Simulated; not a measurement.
# InTe (Fm-3m): equation of state

How stiff is InTe in PBEsol, and what volume does it want? The cell is scaled to several volumes.

Everything below comes from runs of the program. Logs are shortened: lines on timing, memory, paths and dates and some standing lists are left out, and cuts for length are marked.

## 1. The structure

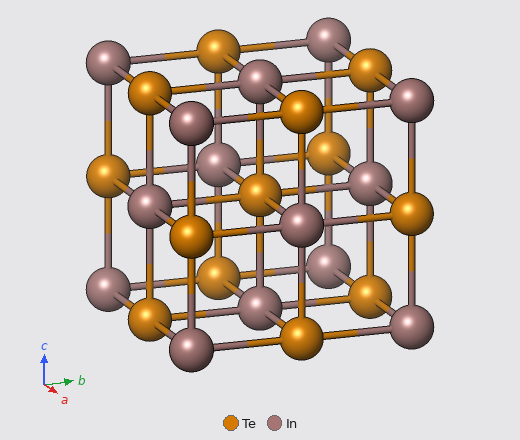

The structure, seen slightly off an axis (tellurium orange, indium brown).

## 2. Equation of state, PBEsol

Potentials or basis: all-electron LAPW, scalar-relativistic.

No new run: the results of the series are fitted here.

What came out:

| Item | Value |
| --- | --- |
| Equilibrium volume | 29.31 Å³/atom |
| Bulk modulus | 48 GPa |
| Pressure derivative of the bulk modulus | 5.0 |

Energy against volume, from the lowest point:
```csv
volume (Å³/atom),energy (meV/atom)
27.465,19.80
28.049,8.83
28.634,2.41
29.218,0.00
29.802,1.13
30.387,5.42
30.971,12.51
```

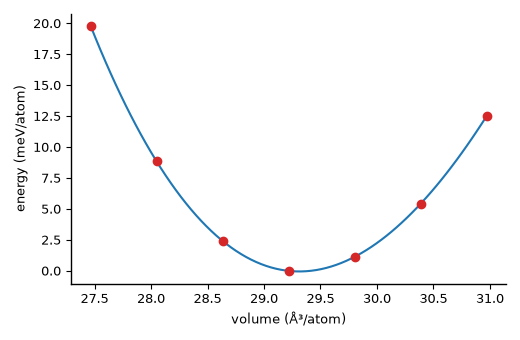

Energy against volume with the fitted curve.

The run has no spin-orbit coupling, so splittings on Te are missing. Zero-point motion and thermal expansion aren't in these numbers.

Cost: the PBEsol equation of state behind this (2 atoms in its input) needed 55 s of wall time on one thread of Arm Neoverse V2. The host was shared with other jobs. The program was a development build.
